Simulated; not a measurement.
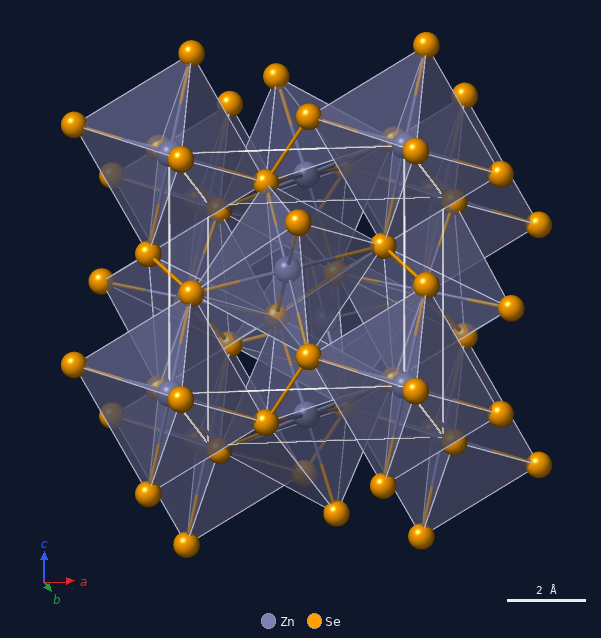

This polyhedral model is shown from a general direction. The frame is the conventional unit cell; atoms at its boundary are shown with their periodic copies. Some atoms of the next cells are drawn as well.

ZnSe2, space group Pbca (No. 61), a = 6.15 Å, b = 6.15 Å, c = 6.35 Å, α = 90.00°, β = 90.00°, γ = 90.00°.

The calculation used DFT PBEsol, scalar-relativistic, plane waves, PAW, with plane waves up to 420 eV, a 6×6×6 k-point grid, Gaussian smearing of 0.02 eV, no spin polarisation.

**Metal or not?**

A semiconductor at this level, with a gap of 0.57 eV.

**Give the pressure and its sign.**

The computed pressure is 1.0 GPa (compressed: it would expand).

The cell started as a structure listed in the Materials Project. Later steps of the study changed the cell or its atoms. It went into a calculation with the program.

The run behind this (12 atoms in its input, 2 SCF iterations) needed 2.7 min of wall time on 2 threads of Arm Neoverse V2, with a peak memory of 1.3 GiB. The host was shared, so the time is rough. The program was a development build.
